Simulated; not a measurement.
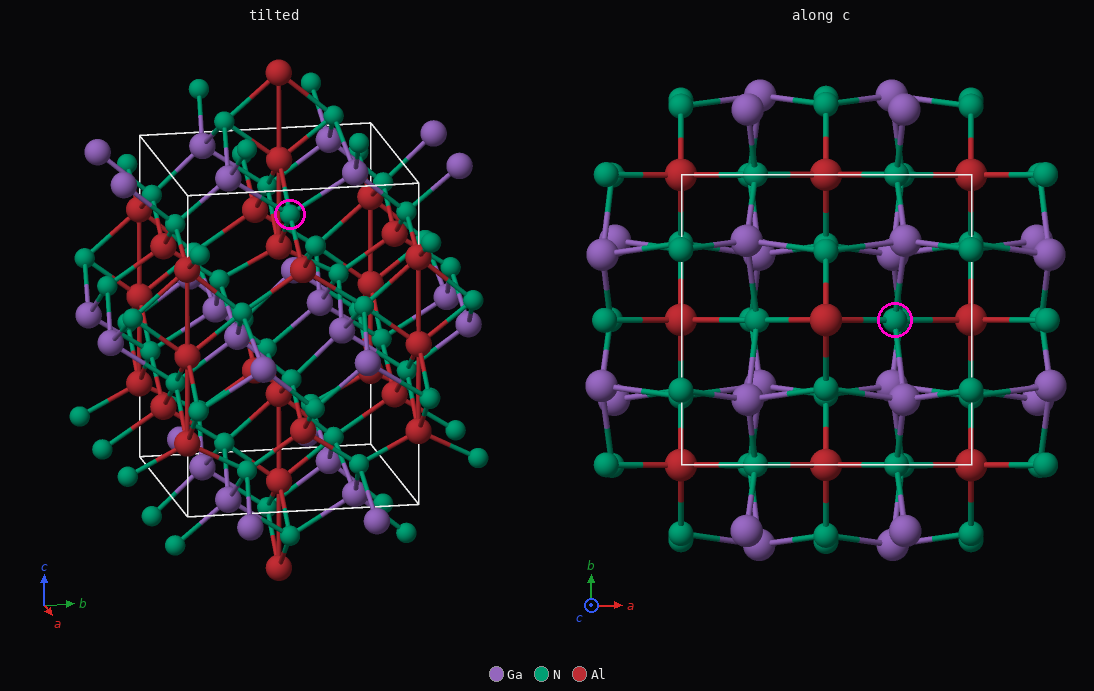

The image is a ball-and-stick drawing of a crystal, viewed slightly off an axis and along the c axis. Atoms at the boundary of the drawn cell (a repeat of the simulation cell) (the box) are drawn once for each face, edge or corner they touch. Every bond is drawn to its end, so some atoms lie outside the box.

Lattice: a = 6.34 Å, b = 6.34 Å, c = 8.93 Å, α = 90.00°, β = 90.00°, γ = 90.00°.

The composition is Al$_{5}$Ga$_{4}$N$_{8}$.

Question: Give the coordination environment of Ga.

Answer: Four N in a distorted tetrahedral arrangement at about 1.9 to 2.1 Å. Some metal-metal contacts may not be counted.

Question: What sits at the ringed site, and what is around it?

Answer: It is a nitrogen atom, bonded to three Al and two Ga in a distorted trigonal bipyramidal arrangement (about 1.9 to 2.0 Å to Al, 2.1 Å to Ga).

Question: How do the bonded atoms link up through the crystal?

Answer: The bonds build a three-dimensional framework.

Starting structure: a structure listed in the Materials Project, repeated into a supercell with a point defect put in. Later steps of the study changed the cell or its atoms. It was set up as input for a calculation with the program.

The PBE path search behind this (17 atoms in its input) lasted 10 min of wall time on 4 threads of AMD EPYC 9R45 (Zen 5), with a peak memory of 1.4 GiB. Command: `dft run input.yaml --threads 4 --pin off --max-ram 10240MiB --backend cpu --events-out ev --progress --plain --runs-dir out`. The host was shared, so the time is rough. The program was a development build.
